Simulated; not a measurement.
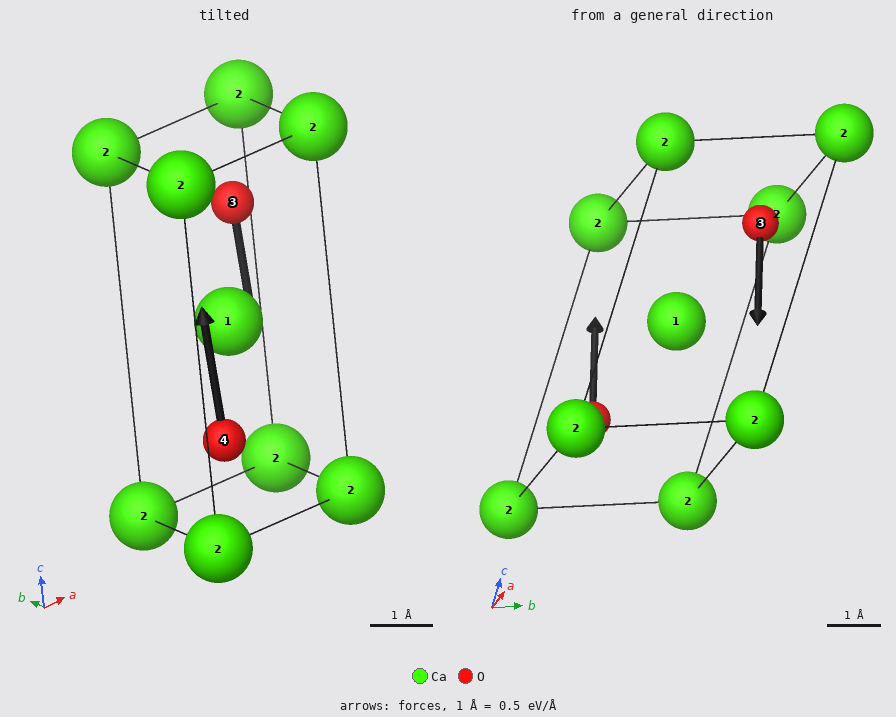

Spheres-only representation of a periodic structure, projected slightly off an axis and from a general direction. Thin lines show the simulation cell, with boundary atoms drawn in all their periodic places. The arrows are the computed forces on the atoms.

System: CaO. Run with DFT PBEsol, scalar-relativistic, plane waves, PAW and these settings: plane waves up to 420 eV, a 9×9×8 mesh of k-points, Gaussian smearing of 0.05 eV, no spin polarisation.

> Is the structure at a minimum of the energy?

No. The atoms still feel forces of up to about 0.97 eV/Å, far above a usual threshold of 0.01 to 0.03 eV/Å.

> Identify the atom with the maximum force.

O3 and O4, about 0.97 eV/Å.

The structure comes from a measured structure from the Crystallography Open Database. The cell was then strained or its atoms displaced on purpose. It went into a calculation with the program.

Run time: the PBEsol single point behind this (4 atoms in its input) took 9.8 s of wall time on 2 threads (processor not recorded). Launch command: `dft run input.yaml --threads 2 --pin off --max-ram 2560MiB --backend cpu --events-out ev --progress --plain --runs-dir out`. The program was a development build.
